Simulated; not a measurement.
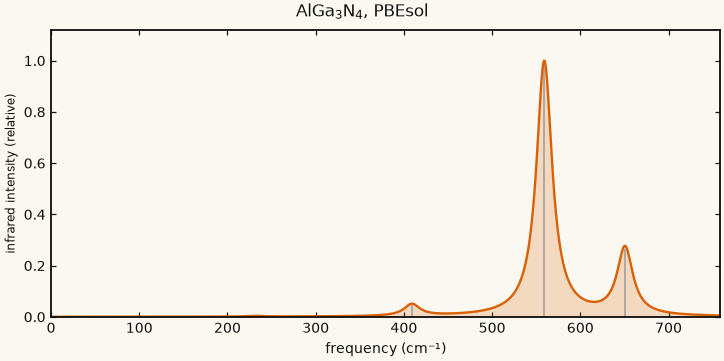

Plotted: infrared spectrum of the zone-centre phonons for AlGa₃N₄, space group P-43m (No. 215). Lines are broadened by Lorentzians of 22 cm⁻¹ full width; the spectrum is scaled to its strongest line. These are zero-field (TO) frequencies; inactive modes don't show.

The given structure:
```
CELL_PARAMETERS angstrom
4.46754 0.00000 0.00000
0.00000 4.46754 0.00000
0.00000 0.00000 4.46754
ATOMIC_POSITIONS crystal
Al 0.00000 0.00000 0.00000
Ga 0.50000 0.50000 0.00000
Ga 0.50000 0.00000 0.50000
Ga 0.00000 0.50000 0.50000
N 0.75503 0.75503 0.24497
N 0.75503 0.24497 0.75503
N 0.24497 0.75503 0.75503
N 0.24497 0.24497 0.24497
```

Method: infrared-active and silent optical phonons at the zone centre of an insulator with atoms at rest in the given cell, intensity summed over the level, zero macroscopic field, imaginary frequencies are negative; PAW. Level: PBEsol, no spin polarisation.

```tsv
setting	value
wave cutoff	420 eV
k mesh	6×6×6
occupations	fixed
pressure	0 GPa
```

Question: Which are the strongest infrared lines?

Answer: The strongest infrared line is at 559.1 cm⁻¹, followed by 650.6 (26 % of it).

Caveats: response not fully shown to be converged on the k mesh.

A run of the PBEsol phonon calculation behind this took 5.2 min of wall time on 2 threads of Intel Xeon at 2.5 GHz (Skylake/Cascade Lake), with a peak memory of 1.9 GiB. The command was `dft run input.yaml --threads 2 --pin off --max-ram 7168MiB --backend cpu --events-out ev --progress --plain --runs-dir out`. The host was shared, so the time is rough. The program was a development build.
